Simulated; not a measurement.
Cell and atoms:

```xyz
32
Lattice="14.2931 0.0000 0.0000 0.0000 8.2521 0.0000 -4.7644 0.0000 6.7657" Properties=species:S:1:pos:R:3 pbc="T T T"
In    4.7644    0.0000    3.3941
In    8.3376    6.1891    3.3941
In    8.3376    2.0630    3.3941
In    4.7644    4.1261    3.3941
Ga    7.1465    4.1261    0.0041
Ga   10.7198    2.0630    0.0041
Ga   10.7198    6.1891    0.0041
Ga    7.1465    0.0000    0.0041
P     7.1465    4.1261    2.4274
As   10.7198    2.0630    2.4274
As   10.7198    6.1891    2.4274
As    7.1465    0.0000    2.4274
As    4.7644    0.0000    6.0144
As    8.3376    6.1891    6.0144
As    8.3376    2.0630    6.0144
P     4.7644    4.1261    6.0144
In   -2.3822    4.1261    3.3941
In    1.1911    2.0630    3.3941
In    1.1911    6.1891    3.3941
In   -2.3822    0.0000    3.3941
Ga    0.0000    0.0000    0.0041
Ga    3.5733    6.1891    0.0041
Ga    3.5733    2.0630    0.0041
Ga    0.0000    4.1261    0.0041
P     0.0000    0.0000    2.4274
As    3.5733    6.1891    2.4274
As    3.5733    2.0630    2.4274
As    0.0000    4.1261    2.4274
As   -2.3822    4.1261    6.0144
As    1.1911    2.0630    6.0144
As    1.1911    6.1891    6.0144
P    -2.3822    0.0000    6.0144
```

### Summarise the structure in words.

The solid is In2Ga2As3P. Its lattice is base-centred monoclinic, its space group Cm (No. 8). In the cell are 8 In, 8 Ga, 12 As, 4 P, which makes 4 formula units. In takes three kinds of site: 2a with four As in a tetrahedral arrangement at 2.57 to 2.62 Å; 4b with three As and one P in a tetrahedral arrangement (2.57 to 2.62 Å to As, 2.57 Å to P); 2a with two P and two As in a tetrahedral arrangement (2.57 to 2.62 Å to P, 2.57 Å to As). Ga takes three kinds of site: 2a with two P and two As in a tetrahedral arrangement (2.42 to 2.50 Å to P, 2.50 Å to As); 4b with three As and one P in a tetrahedral arrangement (2.42 to 2.50 Å to As, 2.50 Å to P); 2a with four As in a tetrahedral arrangement at 2.42 to 2.50 Å. P takes two kinds of site: 2a with three In and one Ga in a distorted tetrahedral arrangement (2.57 Å to In, 2.42 Å to Ga); 2a with three Ga and one In in a tetrahedral arrangement (2.50 Å to Ga, 2.62 Å to In). Counting contacts within bonding distance, the coordination numbers are As 4. The bonds build a three-dimensional framework.

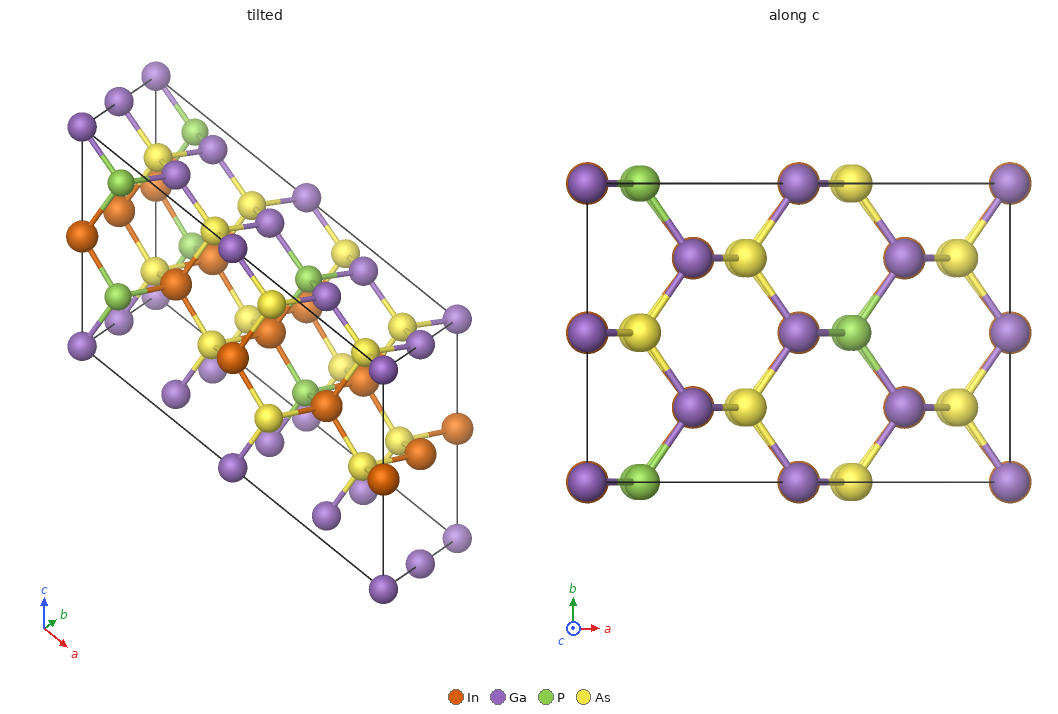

The figure gives a ball-and-stick picture of the atoms, viewed slightly off an axis and along the c axis. One conventional unit cell is outlined, and atoms on its boundary appear in each equivalent place. Colours: indium orange, gallium purple, arsenic yellow, phosphorus green.

Starting structure: a structure listed in the Materials Project, with elements exchanged, so it need not be a known form of the compound. Earlier steps of the study, as a rule a relaxation of our own, may have changed the cell and positions, so they can lie some per cent off the listed ones. It was set up as input for a calculation with the program.

Cost: the r2SCAN cell relaxation behind this (16 atoms in its input) was stopped at its time limit after 9.2 min of wall time on 2 threads of Arm Neoverse V2, with a peak memory of 3.6 GiB. The command was `dft run input.yaml --threads 2 --pin off --max-ram 5120MiB --backend cpu --events-out ev --progress --plain --runs-dir out`. The host was shared with other jobs. The program was a development build.
